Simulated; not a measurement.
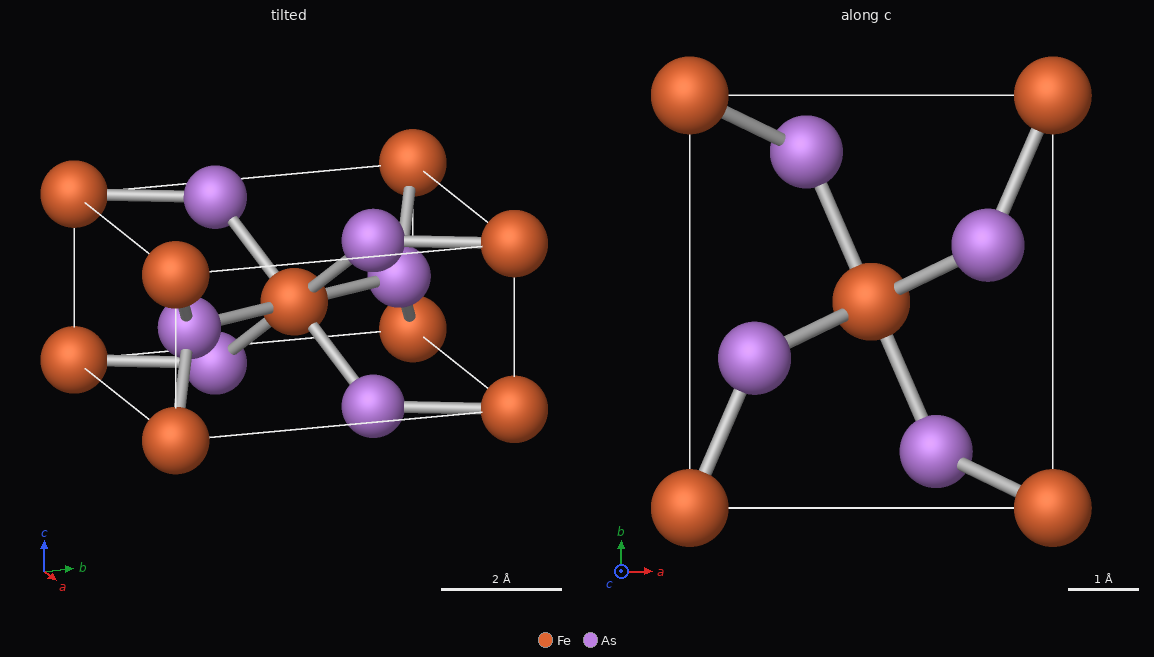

View slightly off an axis and along the c axis, drawn as a ball-and-stick model. The wireframe shows the conventional unit cell.

FeAs$_{2}$, space group Pnnm (No. 58), a = 5.250 Å, b = 5.967 Å, c = 2.872 Å, α = 90.00°, β = 90.00°, γ = 90.00°. Provenance: a structure listed in the Materials Project. Earlier steps of the study, as a rule a relaxation of our own, may have changed the cell and positions, so they can lie some per cent off the listed ones. It was run through an electronic-structure code as a DFT input.

This one geometry was computed with an electronic-structure code (DFT, plane waves, PAW) at three levels of theory: HSE06, PBE and r2SCAN. It was relaxed beforehand with r2SCAN.

> Which level gives the highest pressure at this volume, and what does that say about its equilibrium volume?

Highest: PBE (3.0 GPa), which points to the largest equilibrium volume. Lowest, with the smallest volume: HSE06 (-2.9 GPa). Levels within 0.5 GPa of each other can't be told apart.

> How does the band gap change with the level of theory?

PBE: a gap of 0.27 eV, indirect; r2SCAN: a gap of 0.51 eV, indirect; HSE06: a gap of 1.33 eV, indirect.

> Collect the results in a table.

| level | cutoff (eV) | k-mesh of the run's cell | gap (eV) | pressure (GPa) |
| --- | --- | --- | --- | --- |
| HSE06 | 420 | 4×4×6 | 1.33 | -2.9 |
| PBE | 420 | 6×4×8 | 0.27 | 3.0 |
| r2SCAN | 500 | 6×4×8 | 0.51 | 0.0 |

Gaps are taken on the k-mesh, the band path or extra points of each run.

Wall times with 6 atoms in the input: PBE single point, 5.2 s; r2SCAN single point, 15 s; HSE06 single point, 3.6 min. They ran on 4 threads of Arm Neoverse V1. Launch command: `dft run input.yaml --threads 4 --pin off --max-ram 4608MiB --backend cpu --events-out ev --progress --plain --runs-dir out`. This isn't a like-for-like benchmark. The hosts were shared, and the program was a development build.
